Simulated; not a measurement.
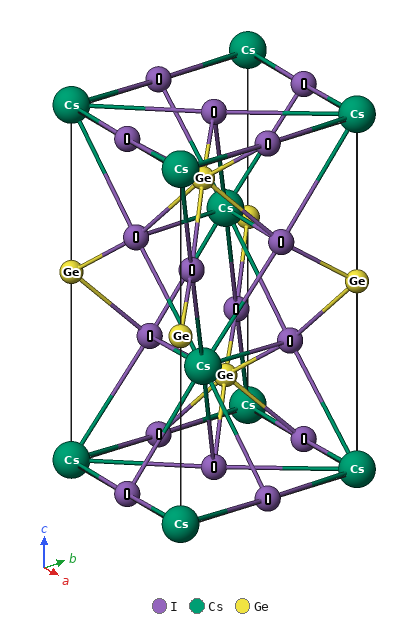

This ball-and-stick model is shown slightly off an axis. The box is the conventional unit cell; atoms on or close to its faces, edges and corners are drawn wherever they repeat. Cell: a = 8.41 Å, b = 8.41 Å, c = 10.68 Å, α = 90.00°, β = 90.00°, γ = 120.00°.

The structure is a measured structure from the Crystallography Open Database, scaled to 102.0 % of the listed volume; no relaxation was done. It went into a calculation with the program.

> Notes on the structure:

The solid is CsGeI3. Space group R3m (No. 160), lattice rhombohedral (trigonal R). Atoms per cell: 15 (3 Cs, 3 Ge, 9 I). Each I atom has four Cs and two Ge in a distorted octahedral arrangement (about 4.2 to 4.3 Å to Cs, 2.8 to 3.3 Å to Ge) around it. Cs is linked to twelve I in a cuboctahedral arrangement at about 4.2 to 4.3 Å. Ge is coordinated by six I in a distorted octahedral arrangement at about 2.8 to 3.3 Å. The bonds build a three-dimensional framework.

Computational set-up: DFT, PAW plane waves, r2SCAN, wavefunction cutoff 500 eV, k-points about 0.26 Å⁻¹ apart, Gaussian smearing of 0.038 eV, no spin polarisation.

> Classify it as metallic or gapped, with the value.

A semiconductor at this level, with a gap of 1.01 eV on the k-mesh.

> How are the electrons shared out in a Bader analysis?

Cs +0.87 e; Ge +0.73 e; I -0.53 e.

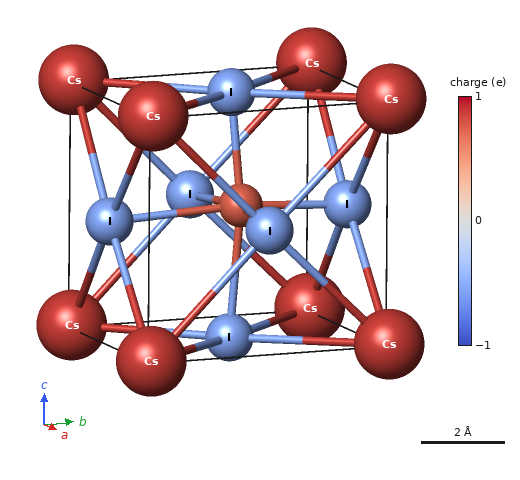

The atoms coloured by those charges. The run's cell of 5 atoms is drawn, so axes and origin can differ from the first picture.

> Is the structure in equilibrium?

No. The largest force is 0.23 eV/Å, on Ge. The pressure is 0.2 GPa, so the cell would expand.

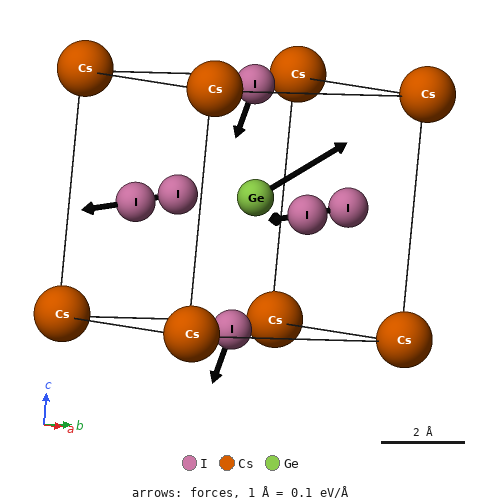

The forces as arrows. The run's cell of 5 atoms is drawn, so axes and origin can differ from the first picture.

Run time: the run behind this (5 atoms in its input) needed 2.2 min of wall time on one thread (processor not recorded). The program was a development build.
